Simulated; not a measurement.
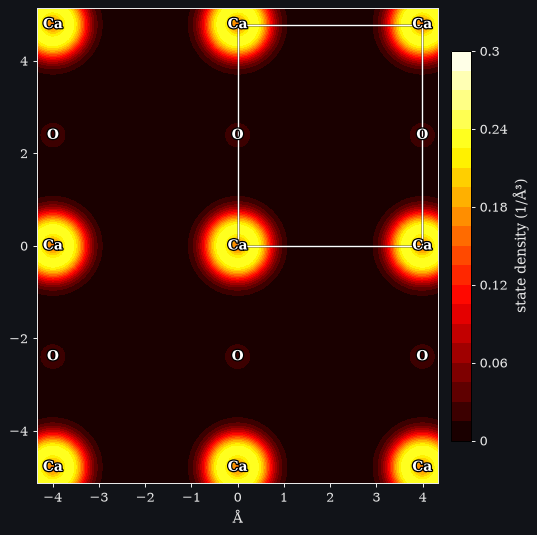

Figure 1: CaO. Density of the Kohn–Sham states from −19.5 to −18.4 eV about the valence-band maximum (a separate group of bands (semicore or deep states)), scaled to one electron a cell: a map on the (100) plane of the conventional cell.

Space group P6_3/mmc. The cell comes from a database of computed structures, not from a measurement.

Theory: DFT PBE, scalar-relativistic, plane waves, PAW.

In a PAW calculation such maps are meaningful between the atoms, not at the nuclei.

```cif
data_structure
_symmetry_space_group_name_H-M 'P 1'
_symmetry_Int_Tables_number 1
_cell_length_a 3.9920
_cell_length_b 3.9920
_cell_length_c 4.7848
_cell_angle_alpha 90.000
_cell_angle_beta 90.000
_cell_angle_gamma 120.000
_cell_volume 66.03
loop_
_atom_site_label
_atom_site_type_symbol
_atom_site_fract_x
_atom_site_fract_y
_atom_site_fract_z
_atom_site_occupancy
Ca1 Ca 0.33333 0.66667 0.75000 1
Ca2 Ca 0.66667 0.33333 0.25000 1
O1 O 0.33333 0.66667 0.25000 1
O2 O 0.66667 0.33333 0.75000 1
```

Which atoms and orbitals make up these states?

Projected on a minimal set of atomic orbitals (Löwdin), they are Ca 3p (95 %).
In space (atomic cells sized by Bader volumes) the density divides as Ca about 90 % and O about 10 %.
It nearly vanishes midway along the shortest Ca–Ca contact.
The group holds 12 electrons when full, in the cell of the calculation (4 atoms).
Little of the density lies between the atoms' surroundings.

Timing: of two timed runs behind this (inputs of 4 atoms), the shorter needed 6.6 s of wall time and the longer 30 s, on one thread of Arm Neoverse N1. Launch command: `dft run input.yaml --threads 1 --pin off --max-ram 2560MiB --backend cpu --events-out ev --progress --plain --runs-dir out`. The hosts were shared with other jobs. The program was a development build.
